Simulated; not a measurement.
# Run report: Ba2LaTaO6, geometry relaxation (part 3 of 3)

Continued. System: Ba2LaTaO6 (P1, 20 atoms in the cell). Method: DFT PBE+U, scalar-relativistic, plane waves, PAW, Ueff = 7 eV on O p, no spin polarisation; cutoff 420 eV, 2×2×2 k-mesh, Gaussian smearing of 0.02 eV. The structure derives from a Materials Project entry. It belongs to a series of runs on one base structure; here: the perfect supercell shaken and relaxed.

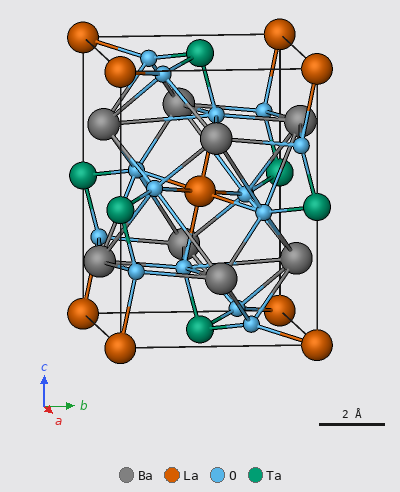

The geometry at step 7 of the log (ball-and-stick view of the cell of the calculation, seen slightly off an axis).

**Trajectory as extended XYZ, continued**
```
20
Lattice="0.0000 -6.1393 0.0000 -3.5490 0.0000 5.0726 -7.0189 0.0000 -5.1033" Properties=species:S:1:pos:R:3:forces:R:3 step=2 energy=-62973.65256
Ba   -5.2913   -3.0472    3.7823    0.2607  -0.0583  -0.6630
Ba   -6.9158    0.0147   -1.4283   -0.6861  -0.0422   0.8389
Ba   -5.3253   -3.0823   -3.7109    0.5134   0.2016  -0.5900
Ba   -3.4827   -0.0051    1.2743   -0.5336   0.0904   0.7756
La   -5.2174   -3.0592    0.0103   -1.1514  -0.1214   0.0542
La   -7.0765    0.0282   -5.0579    1.2726  -0.1908  -0.9583
O    -2.8793   -1.6920    3.4840   -0.3450   0.1691  -0.2252
O    -4.6183   -4.7087   -1.6882    0.0841  -0.3177   0.1536
O    -7.6729   -1.6203   -3.4128   -0.2414  -0.0377  -0.4215
O    -5.9236   -4.7158    1.6261   -0.0526  -0.2040   0.1690
O    -7.6290   -4.4677   -3.4517   -0.3827   0.1841  -0.2222
O    -5.9650   -1.4025    1.5530    0.2241   0.1873   0.4450
O    -2.8598   -4.5010    3.4554   -0.1181   0.0832  -0.3424
O    -4.6208   -1.4629   -1.6796    0.3684   0.6266  -0.0207
O    -3.0812   -3.0702    0.9818    0.7159   0.0449   0.1117
O    -8.3242   -0.0192    0.9209   -0.1223   0.1791   0.5453
O    -7.5153   -3.0708   -1.0364    0.3723  -0.0653   0.1233
O    -2.2210   -0.0054   -1.0367   -0.1038  -0.1300   0.3679
Ta   -1.7553   -3.0486    2.5551   -0.4453  -0.3989   1.3052
Ta   -3.5171    0.0069   -2.5649    0.3704  -0.2001  -1.4465
20
Lattice="0.0000 -6.1393 0.0000 -3.5490 0.0000 5.0726 -7.0189 0.0000 -5.1033" Properties=species:S:1:pos:R:3:forces:R:3 step=3 energy=-62973.99802
Ba   -5.2719   -3.0744    3.7263    0.0108   0.0051  -0.0248
Ba   -6.9993    0.0196   -1.3630   -0.0291  -0.0125  -0.0055
Ba   -5.2727   -3.0512   -3.7575    0.0055  -0.0125   0.0042
Ba   -3.5337   -0.0101    1.3274   -0.0110   0.0107   0.0300
La   -5.2707   -3.0647   -0.0158   -0.0142  -0.0059  -0.0057
La   -7.0052    0.0025   -5.1048    0.0094   0.0065  -0.0172
O    -2.8975   -1.6764    3.4453    0.0294  -0.0142  -0.0083
O    -4.6172   -4.7239   -1.6546    0.0304  -0.0195  -0.0290
O    -7.6768   -1.6352   -3.4529   -0.0238  -0.0232   0.0253
O    -5.9346   -4.7206    1.6202   -0.0068  -0.0162   0.0047
O    -7.6537   -4.4631   -3.4798   -0.0034   0.0155  -0.0005
O    -5.9269   -1.4086    1.6186   -0.0159   0.0169   0.0312
O    -2.8687   -4.5034    3.4146    0.0158   0.0301  -0.0109
O    -4.6141   -1.4108   -1.6578    0.0160   0.0111   0.0151
O    -3.0438   -3.0622    0.9781    0.0213   0.0100  -0.0033
O    -8.3289   -0.0097    0.9632    0.0343   0.0096   0.0141
O    -7.5028   -3.0759   -1.0123   -0.0080  -0.0040  -0.0056
O    -2.2142    0.0028   -1.0002   -0.0352   0.0105   0.0002
Ta   -1.7627   -3.0677    2.5350   -0.0178  -0.0054   0.0120
Ta   -3.4963    0.0039   -2.5537   -0.0086  -0.0136  -0.0254
20
Lattice="0.0000 -6.1393 0.0000 -3.5490 0.0000 5.0726 -7.0189 0.0000 -5.1033" Properties=species:S:1:pos:R:3:forces:R:3 step=4 energy=-62973.99803
Ba   -5.2719   -3.0744    3.7263    0.0106   0.0054  -0.0240
Ba   -6.9993    0.0196   -1.3630   -0.0278  -0.0127  -0.0071
Ba   -5.2727   -3.0512   -3.7575    0.0040  -0.0132   0.0054
Ba   -3.5337   -0.0101    1.3274   -0.0103   0.0109   0.0287
La   -5.2707   -3.0647   -0.0158   -0.0128  -0.0051  -0.0057
La   -7.0052    0.0025   -5.1048    0.0081   0.0072  -0.0166
O    -2.8975   -1.6764    3.4453    0.0304  -0.0154  -0.0083
O    -4.6172   -4.7239   -1.6546    0.0302  -0.0196  -0.0296
O    -7.6768   -1.6352   -3.4529   -0.0238  -0.0237   0.0256
O    -5.9346   -4.7206    1.6202   -0.0074  -0.0171   0.0052
O    -7.6537   -4.4631   -3.4798   -0.0029   0.0156   0.0000
O    -5.9269   -1.4086    1.6186   -0.0172   0.0177   0.0312
O    -2.8687   -4.5034    3.4146    0.0166   0.0310  -0.0109
O    -4.6141   -1.4108   -1.6578    0.0161   0.0111   0.0148
O    -3.0438   -3.0622    0.9781    0.0219   0.0099  -0.0024
O    -8.3289   -0.0097    0.9632    0.0345   0.0095   0.0142
O    -7.5028   -3.0759   -1.0123   -0.0081  -0.0040  -0.0059
O    -2.2142    0.0028   -1.0002   -0.0361   0.0101  -0.0015
Ta   -1.7627   -3.0677    2.5350   -0.0190  -0.0048   0.0119
Ta   -3.4963    0.0039   -2.5537   -0.0072  -0.0130  -0.0251
20
Lattice="0.0000 -6.1393 0.0000 -3.5490 0.0000 5.0726 -7.0189 0.0000 -5.1033" Properties=species:S:1:pos:R:3:forces:R:3 step=5 energy=-62974.00058
Ba   -5.2732   -3.0950    3.7272    0.0095  -0.0121  -0.0255
Ba   -7.0025    0.0379   -1.3616   -0.0135   0.0072  -0.0108
Ba   -5.2712   -3.0324   -3.7595    0.0008   0.0060   0.0121
Ba   -3.5332   -0.0298    1.3262   -0.0153  -0.0075   0.0264
La   -5.2710   -3.0655   -0.0163   -0.0100  -0.0034  -0.0040
La   -7.0056    0.0026   -5.1049    0.0061   0.0051  -0.0131
O    -2.9049   -1.7006    3.4691    0.0082   0.0005   0.0007
O    -4.5993   -4.6967   -1.6777    0.0090   0.0004  -0.0196
O    -7.6920   -1.6115   -3.4329   -0.0101  -0.0059   0.0173
O    -5.9223   -4.7500    1.5941    0.0156   0.0023  -0.0045
O    -7.6445   -4.4376   -3.5036    0.0128  -0.0001  -0.0070
O    -5.9449   -1.4365    1.6418   -0.0005  -0.0025   0.0218
O    -2.8533   -4.5259    3.3954    0.0054   0.0116  -0.0059
O    -4.6254   -1.3823   -1.6311   -0.0077  -0.0072   0.0180
O    -3.0462   -3.0437    0.9808    0.0163   0.0149  -0.0120
O    -8.3309   -0.0266    0.9658    0.0207   0.0000  -0.0055
O    -7.4998   -3.0936   -1.0154   -0.0062  -0.0097   0.0064
O    -2.2124    0.0223   -1.0024   -0.0218   0.0146   0.0149
Ta   -1.7627   -3.0676    2.5348   -0.0138  -0.0041   0.0090
Ta   -3.4966    0.0035   -2.5538   -0.0055  -0.0100  -0.0188
20
Lattice="0.0000 -6.1393 0.0000 -3.5490 0.0000 5.0726 -7.0189 0.0000 -5.1033" Properties=species:S:1:pos:R:3:forces:R:3 step=6 energy=-62974.00108
Ba   -5.2708   -3.0979    3.7244   -0.0081  -0.0072  -0.0013
Ba   -7.0040    0.0402   -1.3640   -0.0068   0.0016   0.0002
Ba   -5.2708   -3.0301   -3.7581    0.0013   0.0003   0.0043
Ba   -3.5353   -0.0320    1.3302   -0.0032  -0.0088  -0.0071
La   -5.2716   -3.0663   -0.0163    0.0007   0.0003  -0.0115
La   -7.0054    0.0029   -5.1058   -0.0057   0.0011   0.0038
O    -2.9037   -1.7009    3.4698   -0.0029   0.0054  -0.0029
O    -4.5991   -4.6963   -1.6789   -0.0004   0.0062  -0.0233
O    -7.6924   -1.6111   -3.4328    0.0020   0.0057   0.0190
O    -5.9222   -4.7513    1.5934    0.0240  -0.0015   0.0030
O    -7.6435   -4.4363   -3.5052    0.0167  -0.0038  -0.0002
O    -5.9457   -1.4382    1.6439    0.0046  -0.0058   0.0247
O    -2.8520   -4.5256    3.3948   -0.0075  -0.0028  -0.0083
O    -4.6266   -1.3817   -1.6291   -0.0111  -0.0006   0.0017
O    -3.0441   -3.0422    0.9788    0.0022   0.0127   0.0059
O    -8.3296   -0.0268    0.9645    0.0102  -0.0070   0.0033
O    -7.5005   -3.0944   -1.0143   -0.0013  -0.0119  -0.0065
O    -2.2152    0.0235   -0.9999   -0.0016   0.0164  -0.0009
Ta   -1.7622   -3.0676    2.5341    0.0003   0.0044  -0.0038
Ta   -3.4972    0.0028   -2.5535   -0.0134  -0.0046   0.0000
20
Lattice="0.0000 -6.1393 0.0000 -3.5490 0.0000 5.0726 -7.0189 0.0000 -5.1033" Properties=species:S:1:pos:R:3:forces:R:3 step=7 energy=-62974.00158
Ba   -5.2700   -3.1019    3.7235   -0.0118  -0.0032   0.0048
Ba   -7.0058    0.0433   -1.3649    0.0011  -0.0026  -0.0012
Ba   -5.2703   -3.0268   -3.7579   -0.0027  -0.0052   0.0043
Ba   -3.5369   -0.0359    1.3316    0.0031  -0.0057  -0.0169
La   -5.2719   -3.0670   -0.0170    0.0071   0.0007  -0.0076
La   -7.0053    0.0033   -5.1061   -0.0145  -0.0019   0.0103
O    -2.9037   -1.7012    3.4703   -0.0026   0.0027   0.0027
O    -4.5992   -4.6949   -1.6825   -0.0030   0.0141  -0.0147
O    -7.6924   -1.6097   -3.4305    0.0077   0.0136   0.0112
O    -5.9196   -4.7534    1.5930    0.0172  -0.0090  -0.0013
O    -7.6414   -4.4347   -3.5062    0.0108  -0.0006  -0.0014
O    -5.9456   -1.4410    1.6481    0.0008  -0.0092   0.0150
O    -2.8521   -4.5262    3.3926   -0.0067  -0.0099  -0.0032
O    -4.6287   -1.3804   -1.6276   -0.0065   0.0071  -0.0016
O    -3.0430   -3.0396    0.9780   -0.0042   0.0116   0.0070
O    -8.3283   -0.0280    0.9637    0.0050  -0.0130  -0.0010
O    -7.5009   -3.0964   -1.0141    0.0005  -0.0130  -0.0032
O    -2.2169    0.0264   -0.9984    0.0068   0.0162  -0.0024
Ta   -1.7621   -3.0675    2.5337    0.0032   0.0059  -0.0120
Ta   -3.4974    0.0023   -2.5534   -0.0113   0.0015   0.0112
20
Lattice="0.0000 -6.1393 0.0000 -3.5490 0.0000 5.0726 -7.0189 0.0000 -5.1033" Properties=species:S:1:pos:R:3:forces:R:3 step=8 energy=-62974.00266
Ba   -5.2700   -3.1141    3.7208   -0.0066   0.0066   0.0173
Ba   -7.0091    0.0524   -1.3674    0.0100  -0.0079   0.0053
Ba   -5.2700   -3.0180   -3.7564   -0.0081  -0.0078  -0.0079
Ba   -3.5399   -0.0486    1.3329    0.0125   0.0072  -0.0213
La   -5.2721   -3.0680   -0.0186    0.0079  -0.0002   0.0077
La   -7.0060    0.0042   -5.1058   -0.0177  -0.0099   0.0078
O    -2.9048   -1.7033    3.4737    0.0024  -0.0115   0.0128
O    -4.5988   -4.6884   -1.6934    0.0006   0.0275  -0.0003
O    -7.6926   -1.6041   -3.4223    0.0135   0.0222  -0.0030
O    -5.9109   -4.7614    1.5889   -0.0096  -0.0230  -0.0096
O    -7.6361   -4.4294   -3.5096   -0.0070   0.0139  -0.0054
O    -5.9469   -1.4495    1.6601   -0.0059  -0.0188  -0.0049
O    -2.8527   -4.5295    3.3857    0.0011  -0.0157   0.0012
O    -4.6343   -1.3745   -1.6226    0.0076   0.0252   0.0019
O    -3.0405   -3.0299    0.9764   -0.0149   0.0089   0.0074
O    -8.3247   -0.0345    0.9616   -0.0078  -0.0143  -0.0023
O    -7.5023   -3.1052   -1.0129    0.0071  -0.0095   0.0007
O    -2.2205    0.0375   -0.9953    0.0155   0.0118  -0.0062
Ta   -1.7619   -3.0668    2.5334   -0.0019  -0.0028  -0.0153
Ta   -3.4979    0.0020   -2.5532    0.0014  -0.0019   0.0142
20
Lattice="0.0000 -6.1393 0.0000 -3.5490 0.0000 5.0726 -7.0189 0.0000 -5.1033" Properties=species:S:1:pos:R:3:forces:R:3 step=9 energy=-62974.00378
Ba   -5.2704   -3.1275    3.7199   -0.0040   0.0130   0.0178
Ba   -7.0105    0.0633   -1.3682    0.0119  -0.0130   0.0073
Ba   -5.2709   -3.0072   -3.7569   -0.0065  -0.0132  -0.0102
Ba   -3.5412   -0.0613    1.3329    0.0149   0.0144  -0.0168
La   -5.2723   -3.0691   -0.0195    0.0052   0.0007   0.0145
La   -7.0072    0.0043   -5.1055   -0.0107  -0.0118   0.0039
O    -2.9062   -1.7082    3.4797    0.0030  -0.0232   0.0223
O    -4.5955   -4.6784   -1.7059    0.0063   0.0243   0.0127
O    -7.6936   -1.5964   -3.4126    0.0077   0.0191  -0.0147
O    -5.9035   -4.7720    1.5818   -0.0190  -0.0325  -0.0222
O    -7.6321   -4.4224   -3.5156   -0.0221   0.0275  -0.0112
O    -5.9496   -1.4605    1.6724   -0.0158  -0.0143  -0.0172
O    -2.8516   -4.5352    3.3785    0.0109  -0.0140  -0.0004
O    -4.6392   -1.3662   -1.6150    0.0136   0.0411   0.0085
O    -3.0398   -3.0188    0.9763   -0.0137   0.0052   0.0064
O    -8.3226   -0.0428    0.9604   -0.0149  -0.0187  -0.0022
O    -7.5027   -3.1151   -1.0127    0.0076  -0.0080   0.0023
O    -2.2226    0.0497   -0.9938    0.0191   0.0074  -0.0057
Ta   -1.7621   -3.0664    2.5332   -0.0007  -0.0059  -0.0075
Ta   -3.4982    0.0014   -2.5534    0.0075   0.0020   0.0120
20
Lattice="0.0000 -6.1393 0.0000 -3.5490 0.0000 5.0726 -7.0189 0.0000 -5.1033" Properties=species:S:1:pos:R:3:forces:R:3 step=10 energy=-62974.00613
Ba   -5.2759   -3.1775    3.7156    0.0313   0.0436   0.0406
Ba   -7.0159    0.1044   -1.3701    0.0263  -0.0337   0.0297
Ba   -5.2730   -2.9679   -3.7564   -0.0130  -0.0214  -0.0427
Ba   -3.5416   -0.1094    1.3313    0.0055   0.0590  -0.0060
La   -5.2729   -3.0706   -0.0224   -0.0033  -0.0045   0.0421
La   -7.0109    0.0040   -5.1041    0.0118  -0.0151  -0.0166
O    -2.9138   -1.7330    3.5083    0.0133  -0.0486   0.0294
O    -4.5784   -4.6391   -1.7478    0.0426   0.0116   0.0185
O    -7.7004   -1.5673   -3.3782   -0.0261   0.0052  -0.0281
O    -5.8769   -4.8161    1.5460   -0.0729  -0.0422  -0.0303
O    -7.6207   -4.3922   -3.5430   -0.0516   0.0490  -0.0127
O    -5.9639   -1.5007    1.7144   -0.0560   0.0004  -0.0347
O    -2.8448   -4.5592    3.3512    0.0508  -0.0108  -0.0118
O    -4.6557   -1.3271   -1.5806    0.0360   0.0605   0.0187
O    -3.0392   -2.9786    0.9778   -0.0152  -0.0049   0.0051
O    -8.3176   -0.0771    0.9582   -0.0340  -0.0084   0.0171
O    -7.5034   -3.1524   -1.0116    0.0128   0.0039  -0.0084
O    -2.2252    0.0952   -0.9919    0.0139  -0.0179  -0.0239
Ta   -1.7633   -3.0652    2.5336   -0.0062  -0.0220   0.0168
Ta   -3.4982    0.0006   -2.5544    0.0341  -0.0036  -0.0028
20
Lattice="0.0000 -6.1393 0.0000 -3.5490 0.0000 5.0726 -7.0189 0.0000 -5.1033" Properties=species:S:1:pos:R:3:forces:R:3 step=11 energy=-62974.02004
Ba   -5.2760   -3.1889    3.7331    0.0034  -0.0029   0.0021
Ba   -7.0114    0.1233   -1.3546    0.0057   0.0027   0.0019
Ba   -5.2683   -2.9465   -3.7685   -0.0032   0.0051  -0.0016
Ba   -3.5332   -0.1192    1.3196   -0.0040  -0.0029  -0.0024
La   -5.2721   -3.0677   -0.0176    0.0004   0.0012   0.0000
La   -7.0073    0.0023   -5.1055    0.0009  -0.0010   0.0004
O    -2.9315   -1.7930    3.5614    0.0001  -0.0051   0.0057
O    -4.5288   -4.5927   -1.7674   -0.0030   0.0076   0.0010
O    -7.7488   -1.5241   -3.3565    0.0010   0.0074  -0.0005
O    -5.8765   -4.8646    1.4903   -0.0016  -0.0039  -0.0053
O    -7.6123   -4.3412   -3.5965   -0.0018   0.0047  -0.0055
O    -6.0152   -1.5421    1.7322    0.0021  -0.0073  -0.0012
O    -2.7950   -4.6101    3.3216   -0.0017  -0.0087   0.0000
O    -4.6671   -1.2707   -1.5256    0.0002   0.0050   0.0050
O    -3.0565   -2.9658    0.9922    0.0026  -0.0034   0.0009
O    -8.3405   -0.0985    0.9768    0.0009   0.0022   0.0008
O    -7.4875   -3.1681   -1.0272   -0.0025   0.0020  -0.0016
O    -2.2038    0.1039   -1.0120   -0.0002  -0.0037  -0.0005
Ta   -1.7626   -3.0672    2.5341    0.0000   0.0006   0.0001
Ta   -3.4977    0.0021   -2.5539    0.0009   0.0004   0.0008
20
Lattice="0.0000 -6.1393 0.0000 -3.5490 0.0000 5.0726 -7.0189 0.0000 -5.1033" Properties=species:S:1:pos:R:3:forces:R:3 step=12 energy=-62974.02004
Ba   -5.2760   -3.1889    3.7331    0.0034  -0.0027   0.0019
Ba   -7.0114    0.1233   -1.3546    0.0055   0.0025   0.0017
Ba   -5.2683   -2.9465   -3.7685   -0.0031   0.0049  -0.0015
Ba   -3.5332   -0.1192    1.3196   -0.0040  -0.0028  -0.0022
La   -5.2721   -3.0677   -0.0176    0.0004   0.0013   0.0000
La   -7.0073    0.0023   -5.1055    0.0009  -0.0009   0.0004
O    -2.9315   -1.7930    3.5614    0.0001  -0.0050   0.0056
O    -4.5288   -4.5927   -1.7674   -0.0031   0.0076   0.0009
O    -7.7488   -1.5241   -3.3565    0.0010   0.0073  -0.0004
O    -5.8765   -4.8646    1.4903   -0.0016  -0.0039  -0.0052
O    -7.6123   -4.3412   -3.5965   -0.0017   0.0046  -0.0054
O    -6.0152   -1.5421    1.7322    0.0022  -0.0073  -0.0012
O    -2.7950   -4.6101    3.3216   -0.0017  -0.0086   0.0000
O    -4.6671   -1.2707   -1.5256    0.0002   0.0049   0.0049
O    -3.0565   -2.9658    0.9922    0.0026  -0.0034   0.0009
O    -8.3405   -0.0985    0.9768    0.0009   0.0023   0.0008
O    -7.4875   -3.1681   -1.0272   -0.0025   0.0021  -0.0016
O    -2.2038    0.1039   -1.0120   -0.0002  -0.0038  -0.0005
Ta   -1.7626   -3.0672    2.5341    0.0001   0.0006   0.0001
Ta   -3.4977    0.0021   -2.5539    0.0009   0.0004   0.0008
```

This output came from the following input.

**Input file**
```yaml
crystal:
  lattice:
    - [0.0, -6.1392771604, 0.0]
    - [-3.5489837262, 0.0, 5.0725894758]
    - [-7.018868629, 0.0, -5.1033073917]
  atoms:
    - { symbol: Ba, position: [0.5046278676, 0.9907107802, 0.2491350762] }
    - { symbol: Ba, position: [0.0008422777, 0.5010487092, 0.7525384981] }
    - { symbol: Ba, position: [0.492780536, 0.0119701112, 0.7462871082] }
    - { symbol: Ba, position: [-0.0012737506, 0.5162225308, 0.250934918] }
    - { symbol: La, position: [0.4995734215, 0.4924916564, 0.4993693724] }
    - { symbol: La, position: [0.0012039461, -0.0067753974, 0.9973423042] }
    - { symbol: O, position: [0.2767960038, 0.7304978446, 0.0452880767] }
    - { symbol: O, position: [0.7769442962, 0.2131527161, 0.5490629165] }
    - { symbol: O, position: [0.2634032099, 0.2840866849, 0.9590599015] }
    - { symbol: O, position: [0.771923348, 0.7706094887, 0.4439797479] }
    - { symbol: O, position: [0.7278728661, 0.27003442, 0.9575072468] }
    - { symbol: O, position: [0.2207061654, 0.7658824286, 0.4576292481] }
    - { symbol: O, position: [0.7335933234, 0.7277053634, 0.0485128821] }
    - { symbol: O, position: [0.2313875914, 0.221304863, 0.5365584116] }
    - { symbol: O, position: [0.4991257738, 0.4114122396, 0.2235218792] }
    - { symbol: O, position: [-0.0011451002, 0.9160046759, 0.7159451961] }
    - { symbol: O, position: [0.4946372479, 0.5742454112, 0.7805200704] }
    - { symbol: O, position: [0.0075272069, 0.0782017865, 0.2762343482] }
    - { symbol: Ta, position: [0.4947666173, 0.5070770725, -0.0047579211] }
    - { symbol: Ta, position: [-0.0027740666, -0.0042386431, 0.4958015939] }
basis:
  ecutwfc: 420
  xc_grid: 2
kpoints:
  mp_grid: { grid: [2, 2, 2], shift: [0.0, 0.0, 0.0] }
hamiltonian:
  xc: pbe
  hubbard: { sites: [{ species: O, l: p, u_eff: 7.0 }] }
scf:
  occupations: { method: gaussian, width: 0.02 }
output:
  forces: true
  stress: false
  eigenvalues: true
relax:
  adjacent_minimum: "off"
  f_tol: 0.03
  max_steps: 25
```

Launch command:
```bash
dft run input.yaml --threads 8 --pin off --max-ram 14336MiB --backend cpu --events-out ev --progress --plain --runs-dir out
```

**Results in brief**

| quantity | value |
| --- | --- |
| outcome | converged |
| space group (tolerance 0.01 Å) | P1 (1) → P2₁/c (14) |
| electrons treated | 160 |
| free energy | −62974.0200 eV |
| Fermi energy | 9.635 eV |
| gap on the k-point mesh | 4.85 eV |
| final volume | 329.77 Å³ |
| largest force (length of the vector) at the end | 0.009 eV/Å |
| final cell | a = 6.139 Å, b = 6.191 Å, c = 8.678 Å, α = 91.04°, β = 90.00°, γ = 90.00° |
| hardware | 8 threads of Arm Neoverse N1, 24 GiB of memory available, shared host |
| wall time | 57 s (CPU time 7 min) |
| peak memory | 1.7 GiB |

Spin–orbit coupling is left out, which matters for Ta.
